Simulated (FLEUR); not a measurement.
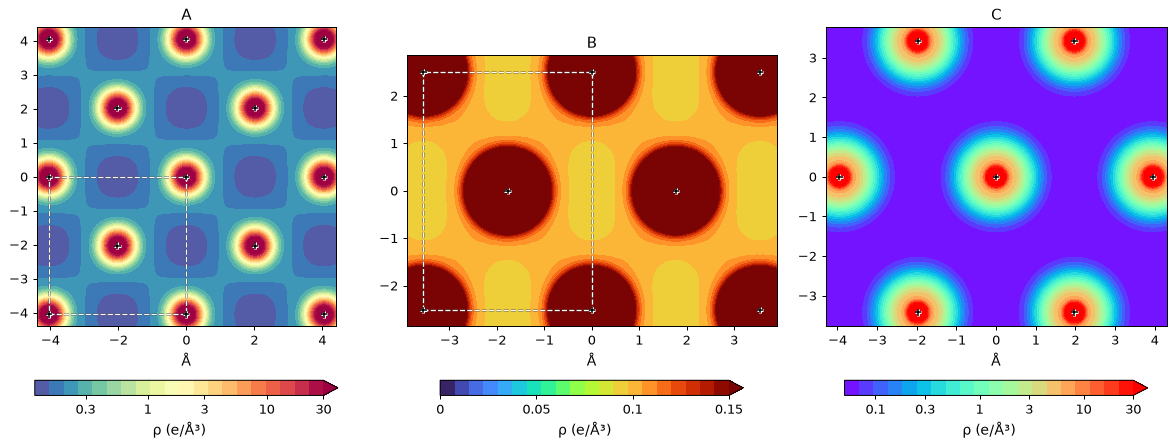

The electron density of 3 systems, each on a plane through atoms (crosses mark nuclei in the plane).

Level of theory: Kohn-Sham DFT of a periodic cell, PBE, all-electron in FLEUR.

System 1: Mg, the (011) plane of the conventional cell. Space group Im-3m; a cell that goes back to a database of computed crystals (as listed there, or changed since), not necessarily the ambient phase.

System 2: Ca, the (111) plane of the conventional cell. Space group Fm-3m.

```xyz
4
Lattice="5.5884 0.0000 0.0000 0.0000 5.5884 0.0000 0.0000 0.0000 5.5884" Properties=species:S:1:pos:R:3 pbc="T T T"
Ca    0.0000    0.0000    0.0000
Ca    2.7942    2.7942    0.0000
Ca    2.7942    0.0000    2.7942
Ca    0.0000    2.7942    2.7942
```

System 3: Al, the (001) plane of the conventional cell. Space group Fm-3m.

```
Al
1.0
     4.04961    0.00000    0.00000
     0.00000    4.04961    0.00000
     0.00000    0.00000    4.04961
Al
4
Direct
  0.00000 0.00000 0.00000
  0.50000 0.50000 0.00000
  0.50000 0.00000 0.50000
  0.00000 0.50000 0.50000
```

Match each panel to its system.

Answer. Panel A is system 3, Al: the plane holds Al. Al–Al (2.86 Å): ρ at the midpoint is about 0.2 e/Å³. Panel B is system 1, Mg: the plane holds Mg. Mg–Mg (3.07 Å): ρ is about 0.1 e/Å³ halfway. Panel C is system 2, Ca: the plane holds Ca. Ca–Ca (3.95 Å): the density is about 0.05 e/Å³ at the midpoint.

Wall times: PBE band structure, 14 s; PBE single point (2 runs), 15 to 28 s each. They ran on one thread of Arm Neoverse V1 or Intel Xeon Platinum 8259CL (Skylake/Cascade Lake). Launch command of the longest: `inpgen -f crystal.txt -profile fastHighL; fleur_MPI`. This isn't a like-for-like benchmark. The hosts were shared with other jobs.
